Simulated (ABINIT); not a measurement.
# Cd2SeS (P3m1) in ABINIT: relaxation of cell and atoms with LDA

Aim: the relaxation of cell and atoms of Cd2SeS with LDA.

Program: ABINIT 10.8.3 (patched build). These are calculated values, not measurements. Logs are shortened: lines on timing, memory, paths and dates and some standing lists are left out, and cuts for length are marked. The log counts tension as positive stress, the text compression.

## (1) Starting point

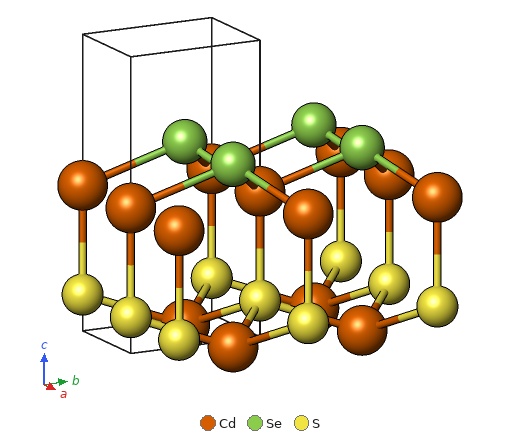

The structure, seen slightly off an axis (cadmium orange, selenium green, sulfur yellow).

The cell comes from a database or a generator and needn't be the stable form of this composition.

## (2) Relaxation of cell and atoms, LDA

run.abi

```
pp_dirpath "./"
pseudos "Cd.LDA_PW-JTH.xml, Se.LDA_PW-JTH.xml, S.LDA_PW-JTH.xml"

acell 3*1.0
rprim
     8.1213860290     0.0000000000     0.0000000000
    -4.0606930146     7.0333266152     0.0000000000
     0.0000000000     0.0000000000    13.2429606863
ntypat 3
znucl 48 34 16
natom 4
typat 1 1 2 3
xred
     0.3333333333     0.6666666667     0.0096440000
     0.0000000000     0.0000000000     0.4902270000
     0.3333333333     0.6666666667     0.6257460000
     0.0000000000     0.0000000000     0.1223820000
chkprim 0
chksymtnons 0
tolsym 1.0e-6

ecut 598.650497 eV
pawecutdg 44.0
pawovlp -1

kptopt 1
ngkpt 6 6 3
nshiftk 1
shiftk 0.0 0.0 0.0

ixc 7

nband 22
occopt 3
tsmear 0.05 eV

nstep 100
tolvrs 1.0e-9

iomode 3
prtwf 0
prtden 0
prteig 0
prtebands 0
enunit 1

ionmov 2
ntime 60
tolmxf 0.0005
optcell 2
dilatmx 1.08
ecutsm 0.5
```

Potentials or basis: JTH PAW LDA v2.0.

The run is started by

```console
abinit run.abi > log 2>&1
```

run.abo:

```text
.Version 10.8.3 of ABINIT
 Symmetries : space group P3 m 1 (#156); Bravais hP (primitive hexag.)
================================================================================
 Values of the parameters that define the memory need of the present run
     intxc =       0    ionmov =       2      iscf =      17    lmnmax =      18
     lnmax =       6     mgfft =      64  mpssoang =       3    mqgrid =    4271
     natom =       4  nloc_mem =       2    nspden =       1   nspinor =       1
    nsppol =       1      nsym =       6    n1xccc =       1    ntypat =       3
    occopt =       3   xclevel =       1
       mpw =        4728          nfft =      102400          nkpt =          17
 PAW method is used; the additional fine FFT grid is defined by:
   mgfftf=        90    nfftf =    262440
================================================================================
================================================================================

--------------------------------------------------------------------------------
------------- Echo of variables that govern the present computation ------------
--------------------------------------------------------------------------------
 -outvars: echo values of preprocessed input variables --------
            acell      1.0000000000E+00  1.0000000000E+00  1.0000000000E+00 Bohr
              amu      1.12411000E+02  7.89600000E+01  3.20660000E+01
          chkprim           0
      chksymtnons           0
          dilatmx      1.08000000E+00
             ecut      2.20000000E+01 Hartree
           ecutsm      5.00000000E-01 Hartree
           enunit           1
           ionmov           2
              ixc           7
         kptrlatt        6    0    0      0    6    0      0    0    3
          kptrlen      3.97288821E+01
            natom           4
            nband          22
            ngfft          40      40      64
          ngfftdg          54      54      90
             nkpt          17
            nstep         100
             nsym           6
            ntime          60
           ntypat           3
           occopt           3
          optcell           2
        pawecutdg      4.40000000E+01 Hartree
          pawovlp     -1.0000000000E+00
           prtden           0
        prtebands           0
           prteig           0
            prtwf           0
            rprim      8.1213860290E+00  0.0000000000E+00  0.0000000000E+00
                      -4.0606930146E+00  7.0333266152E+00  0.0000000000E+00
                       0.0000000000E+00  0.0000000000E+00  1.3242960686E+01
          spgroup         156
           tolmxf      5.00000000E-04
           tolsym      1.00000000E-06
           tolvrs      1.00000000E-09
           tsmear      1.83746611E-03 Hartree
            typat      1  1  2  3
           useylm           1
           xangst     -2.5016128744E-10  2.4812507728E+00  6.7583927167E-02
                      -2.1488263801E-10  1.2406254890E-10  3.4354485549E+00
                      -2.5016128744E-10  2.4812507728E+00  4.3851484953E+00
                      -2.1488263801E-10  1.2406254890E-10  8.5763751291E-01
            xcart     -4.7273632056E-10  4.6888844104E+00  1.2771511286E-01
                      -4.0606933505E-10  2.3444423990E-10  6.4920568884E+00
                      -4.7273632056E-10  4.6888844104E+00  8.2867296776E+00
                      -4.0606933505E-10  2.3444423990E-10  1.6207000147E+00
             xred      3.3333333330E-01  6.6666666670E-01  9.6440000000E-03
                      -3.3333336091E-11  3.3333336091E-11  4.9022700000E-01
                       3.3333333330E-01  6.6666666670E-01  6.2574600000E-01
                      -3.3333336091E-11  3.3333336091E-11  1.2238200000E-01
            znucl       48.00000   34.00000   16.00000

================================================================================

 chkinp: Checking input parameters for consistency.

================================================================================
== DATASET  1 ==================================================================

--- !DatasetInfo
iteration_state: {dtset: 1, }
dimensions: {natom: 4, nkpt: 17, mband: 22, nsppol: 1, nspinor: 1, nspden: 1, mpw: 4728, }
cutoff_energies: {ecut:  22.0, pawecutdg:  44.0, }
electrons: {nelect:   3.60000000E+01, charge:   0.00000000E+00, occopt:   3.00000000E+00, tsmear:   1.83746611E-03, }
meta: {optdriver: 0, ionmov: 2, optcell: 2, iscf: 17, paral_kgb: 0, }
...

 Exchange-correlation functional for the present dataset will be:
  LDA: Perdew-Wang 92 LSD fit to Ceperley-Alder data - ixc=7
  J.P.Perdew and Y.Wang, PRB 45, 13244 (1992)

 Real(R)+Recip(G) space primitive vectors, cartesian coordinates (Bohr,Bohr^-1):
 R(1)=  8.1213860  0.0000000  0.0000000  G(1)=  0.1231317  0.0710901  0.0000000
 R(2)= -4.0606930  7.0333266  0.0000000  G(2)=  0.0000000  0.1421802  0.0000000
 R(3)=  0.0000000  0.0000000 13.2429607  G(3)=  0.0000000  0.0000000  0.0755118
 Unit cell volume ucvol=  7.5644269E+02 bohr^3
 Angles (23,13,12)=  9.00000000E+01  9.00000000E+01  1.20000000E+02 degrees

 Coarse grid specifications (used for wave-functions):

 getcut: wavevector=  0.0000  0.0000  0.0000  ngfft=  40  40  64
         ecut(hartree)=     25.661   => boxcut(ratio)=   2.11931

 Fine grid specifications (used for densities):

 getcut: wavevector=  0.0000  0.0000  0.0000  ngfft=  54  54  90
         ecut(hartree)=     51.322   => boxcut(ratio)=   2.06228

--- Pseudopotential description ------------------------------------------------
- pspini: atom type   1  psp file is ./Cd.LDA_PW-JTH.xml
 Pseudopotential format is: paw10
 basis_size (lnmax)=  6 (lmn_size= 18), orbitals=   0   0   1   1   2   2
 Spheres core radius: rc_sph= 2.50233826
 Shapefunction is BESSEL type: shapef(r,l)=aa(1,l)*jl(q(1,l)*r)+aa(2,l)*jl(q(2,l)*r)
 Radius for shape functions =  2.31074885
 Compensation charge density is not taken into account in XC energy/potential

- pspini: atom type   2  psp file is ./Se.LDA_PW-JTH.xml
 Pseudopotential format is: paw10
 basis_size (lnmax)=  4 (lmn_size=  8), orbitals=   0   0   1   1
 Spheres core radius: rc_sph= 2.21132333
 Shapefunction is BESSEL type: shapef(r,l)=aa(1,l)*jl(q(1,l)*r)+aa(2,l)*jl(q(2,l)*r)
 Radius for shape functions =  2.00656599
 Compensation charge density is not taken into account in XC energy/potential

- pspini: atom type   3  psp file is ./S.LDA_PW-JTH.xml
 Pseudopotential format is: paw10
 basis_size (lnmax)=  4 (lmn_size=  8), orbitals=   0   0   1   1
 Spheres core radius: rc_sph= 1.90380259
 Shapefunction is SIN type: shapef(r)=[sin(pi*r/rshp)/(pi*r/rshp)]**2
 Radius for shape functions =  1.40128485
 Compensation charge density is not taken into account in XC energy/potential

   2.99542547E+03                                ecore*ucvol(ha*bohr**3)
--------------------------------------------------------------------------------

================================================================================

=== [ionmov= 2] Broyden-Fletcher-Goldfarb-Shanno method (forces)
================================================================================

--- Iteration: ( 1/60) Internal Cycle: (1/1)
--------------------------------------------------------------------------------

---SELF-CONSISTENT-FIELD CONVERGENCE--------------------------------------------
[... 926 lines left out ...]
 Difference of energy with previous step (new-old):
           Absolute (Ha)=-5.68052E-06
           Relative     =-4.91885E-08

 At Broyd/MD step   8, gradients are converged :
  max grad (force/stress) = 3.9720E-04 < tolmxf= 5.0000E-04 ha/bohr (free atoms)

================================================================================

 ----iterations are completed or convergence reached----

 Mean square residual over all n,k,spin=   77.415E-12; max=  27.923E-09
 reduced coordinates (array xred) for    4 atoms
       0.333333333300      0.666666666700      0.010551537883
      -0.000000000033      0.000000000033      0.488886397226
       0.333333333300      0.666666666700      0.627052055857
      -0.000000000033      0.000000000033      0.121509009034
 rms dE/dt=  1.5790E-03; max dE/dt=  3.9160E-03; dE/dt below (all hartree)
    1       0.000000000000      0.000000000000     -0.003009596498
    2       0.000000000000     -0.000000000000      0.003915982600
    3       0.000000000000      0.000000000000      0.000643122789
    4       0.000000000000     -0.000000000000     -0.002261348342

 cartesian coordinates (angstrom) at end:
    1     -0.00000000024210     2.40131572250773     0.07166137457822
    2     -0.00000000020796     0.00000000012007     3.32030000040391
    3     -0.00000000024210     2.40131572250773     4.25865999366647
    4     -0.00000000020796     0.00000000012007     0.82523540240430

 cartesian forces (hartree/bohr) at end:
    1      0.00000000000000    -0.00000000000000     0.00022063239704
    2     -0.00000000000000     0.00000000000000    -0.00031898737557
    3      0.00000000000000     0.00000000000000    -0.00006397622893
    4     -0.00000000000000     0.00000000000000     0.00016233120746
 frms,max,avg= 1.2277214E-04 3.1898738E-04   0.000E+00  0.000E+00  1.387E-05 h/b

 cartesian forces (eV/Angstrom) at end:
    1      0.00000000000000    -0.00000000000000     0.01134537401564
    2     -0.00000000000000     0.00000000000000    -0.01640299036153
    3      0.00000000000000     0.00000000000000    -0.00328978996336
    4     -0.00000000000000     0.00000000000000     0.00834740630925
 frms,max,avg= 6.3131973E-03 1.6402990E-02   0.000E+00  0.000E+00  7.130E-04 e/A
 length scales=  7.859750482881  7.859750483052 12.834183344467 bohr
              =  4.159200836103  4.159200836193  6.791557341835 angstroms
 Fermi (or HOMO) energy (eV) =   3.09846   Average Vxc (eV)=  -9.41449
 Eigenvalues (   eV  ) for nkpt=  17  k points:
 kpt#   1, nband= 22, wtk=  0.00926, kpt=  0.0000  0.0000  0.0000 (reduced coord)
 -10.10051   -9.62657   -5.34300   -5.34300   -5.31447   -5.17563   -5.17563   -4.90772
  -4.90772   -4.77931   -4.77931   -4.47410   -2.07089    1.74704    1.74704    2.58325
   2.78543    2.78543    3.37102    5.02036    8.65306    8.65306
 prteigrs : prtvol=0 or 1, do not print more k-points.

--- !EnergyTerms
iteration_state     : {dtset: 1, itime: 8, icycle: 1, }
comment             : Components of total free energy in Hartree
kinetic             :  3.35381078811887E+01
hartree             :  2.86589996217196E+01
xc                  : -1.63639019136574E+01
Ewald energy        : -8.44500905227025E+01
psp_core            :  4.36256719645105E+00
local_psp           : -8.86803352605665E+01
PAW spherical_terms :  7.44987139511090E+00
internal            : -1.15484781602456E+02
'-kT*entropy'       : -2.05181104314135E-06
total_energy        : -1.15484783654267E+02
total_energy_eV     : -3.14250105354982E+03
...

--- !EnergyTermsDC
iteration_state     : {dtset: 1, itime: 8, icycle: 1, }
comment             : '"Double-counting" decomposition of free energy'
band_energy         : -4.86534111869677E+00
Ewald energy        : -8.44500905227025E+01
psp_core            :  4.36256719645105E+00
xc_dc               : -2.97969934883232E+01
PAW spherical_terms : -7.34920499344568E-01
internal            : -1.15484778432616E+02
'-kT*entropy'       : -2.05181104314135E-06
total_energy_dc     : -1.15484780484427E+02
total_energy_dc_eV  : -3.14250096729407E+03
...

--- !EnergyTermsWithPAWCore
iteration_state     : {dtset: 1, itime: 8, icycle: 1, }
comment             : 'Components of total free energy, including PAW core contributions'
Total energy        : -1.40043581835261E+04
Total energy DC     : -1.40043581803563E+04
Total energy (eV)   : -3.81077999658994E+05
Total energy DC (eV): -3.81077999572738E+05
...

 rms coord change=  6.5120E-04   atom, delta coord (reduced):
     1        0.000000000000      0.000000000000      0.000907537883
     2        0.000000000000      0.000000000000     -0.001340602774
     3        0.000000000000      0.000000000000      0.001306055857
     4        0.000000000000      0.000000000000     -0.000872990966

 Cartesian components of stress tensor (hartree/bohr^3)
  sigma(1 1)= -1.94920309E-06  sigma(3 2)=  0.00000000E+00
  sigma(2 2)= -1.94920336E-06  sigma(3 1)=  0.00000000E+00
  sigma(3 3)= -3.97200731E-06  sigma(2 1)=  9.03091403E-14

-Cartesian components of stress tensor (GPa)         [Pressure=  7.7185E-02 GPa]
- sigma(1 1)= -5.73475349E-02  sigma(3 2)=  0.00000000E+00
- sigma(2 2)= -5.73475426E-02  sigma(3 1)=  0.00000000E+00
- sigma(3 3)= -1.16860490E-01  sigma(2 1)=  2.65698664E-09

== END DATASET(S) ==============================================================
================================================================================

 -outvars: echo values of variables after computation  --------
            acell      7.8597504829E+00  7.8597504831E+00  1.2834183344E+01 Bohr
           etotal     -1.1548478048E+02
            fcart      4.1110392433E-28 -1.1867548069E-27  2.2063239704E-04
                      -6.8517320722E-28  7.1205288411E-28 -3.1898737557E-04
                       4.1110392433E-28  7.9116987130E-29 -6.3976228934E-05
                      -1.3703464144E-28  3.9558493562E-28  1.6233120746E-04
            rprim      1.0000000000E+00  0.0000000000E+00  0.0000000000E+00
                      -5.0000000000E-01  8.6602540378E-01  0.0000000000E+00
                       0.0000000000E+00  0.0000000000E+00  1.0000000000E+00
           strten     -1.9492030915E-06 -1.9492033551E-06 -3.9720073099E-06
                       0.0000000000E+00  0.0000000000E+00  9.0309140278E-14
           xangst     -2.4210213054E-10  2.4013157225E+00  7.1661374578E-02
                      -2.0796005901E-10  1.2006579605E-10  3.3203000004E+00
                      -2.4210213054E-10  2.4013157225E+00  4.2586599937E+00
                      -2.0796005901E-10  1.2006579605E-10  8.2523540240E-01
             xred      3.3333333330E-01  6.6666666670E-01  1.0551537883E-02
                      -3.3333336091E-11  3.3333336091E-11  4.8888639723E-01
                       3.3333333330E-01  6.6666666670E-01  6.2705205586E-01
                      -3.3333336091E-11  3.3333336091E-11  1.2150900903E-01
 Calculation completed.
```

Wall time 15 min (1 thread of AMD EPYC (Zen 3), shared host); peak memory 0.21 GiB.

What came out:

* Free energy: -3142.5010 eV
* Relaxed volume: 25.44 Å³/atom
* Relaxed cell: a = 4.159 Å, b = 4.159 Å, c = 6.792 Å, α = 90.00°, β = 90.00°, γ = 120.00°
* Space group after relaxing: P3m1 (No. 156)
* Energy gained by relaxing: 41.6 meV/atom
* Ionic steps: 8
* Pressure after relaxing: 0.1 GPa
* Largest force after relaxing: 0.016 eV/Å
* Band gap on the k mesh: 0.59 eV, direct
* Valence electrons inside the program's atomic spheres: Cd 10.50, 10.54; Se 4.01; S 3.55

Forces in eV/Å, atoms in the order of the input:
```
Cd   0.000  0.000  0.011
Cd   0.000  0.000 -0.016
Se   0.000  0.000 -0.003
S    0.000  0.000  0.008
```

The path:
```csv
step,energy change (eV),largest force (eV/Å),pressure (GPa),volume (Å³)
1,0.0000,0.0225,-4.77,112.09
2,-0.0454,0.0250,-4.17,110.47
3,-0.1621,0.0874,0.84,100.61
4,-0.1655,0.0649,-0.10,102.09
5,-0.1657,0.0616,-0.01,101.94
6,-0.1659,0.0479,0.08,101.78
7,-0.1661,0.0285,0.12,101.69
8,-0.1663,0.0164,0.08,101.75
```

Final structure:
```
Cd Se S
1.0
     4.15920    0.00000    0.00000
    -2.07960    3.60197    0.00000
     0.00000    0.00000    6.79156
Cd Se S
2 1 1
Direct
  0.33333 0.66667 0.01055
  0.00000 0.00000 0.48889
  0.33333 0.66667 0.62705
  0.00000 0.00000 0.12151
```

Levels at points of the mesh, in eV from the valence-band top:
| k point | band 14 | band 15 | band 16 | band 17 | band 18 | band 19 | band 20 | band 21 | band 22 |
| --- | --- | --- | --- | --- | --- | --- | --- | --- | --- |
| (0.00, 0.00, 0.00) | -1.04 | -1.04 | -0.20 | 0.00 | 0.00 | 0.59 | 2.23 | 5.87 | 5.87 |
| (0.50, 0.00, 0.00) | -3.96 | -3.02 | -2.22 | -1.58 | -0.87 | 3.12 | 3.34 | 4.61 | 6.05 |

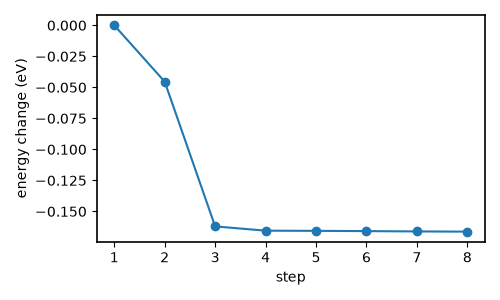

Energy along the run.
